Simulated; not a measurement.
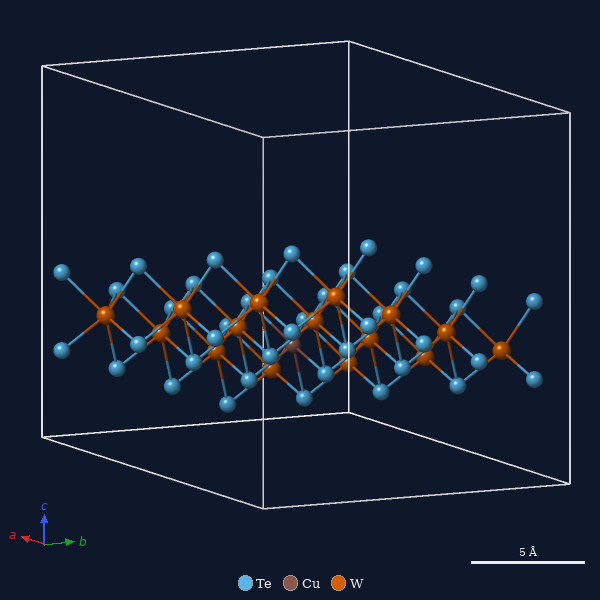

A ball-and-stick rendering, viewed from a general direction. The edges of the supercell are marked. The host is Te₂W, in a cell of 48 sites, and the cell is neutral.

### How does this supercell depart from the perfect host?

Copper on a tungsten site (a substitutional impurity). It is bonded to six Te in a trigonal prismatic arrangement at about 2.7 Å. Some metal-metal contacts may not be counted.

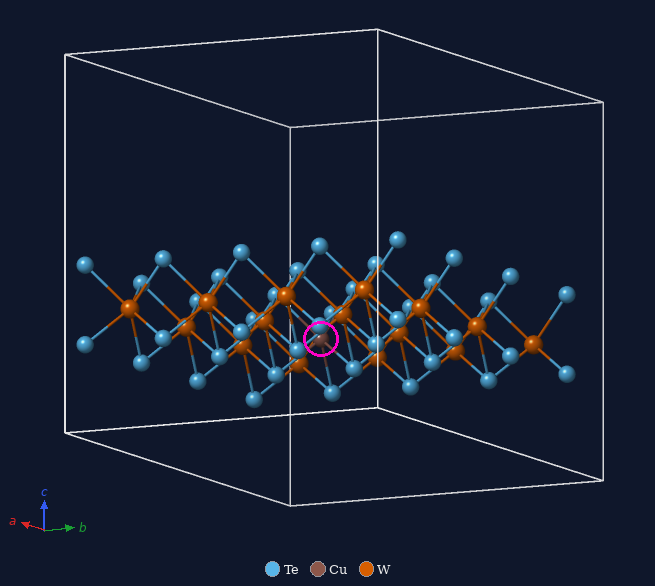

The same cell with a ring at the defect's site.

The initial geometry was a structure listed in the Materials Project, repeated into a supercell with a point defect put in. Earlier steps of the study, as a rule a relaxation of our own, may have changed the cell and positions, so they can lie some per cent off the listed ones. It was set up as input for a calculation with the program.

The PBE+D3(BJ) relaxation behind this (48 atoms in its input) was stopped at its time limit after 22 min of wall time on 4 threads of Intel Xeon at 2.7 GHz, with a peak memory of 9.4 GiB. The machine was shared with other jobs. The program was a development build.
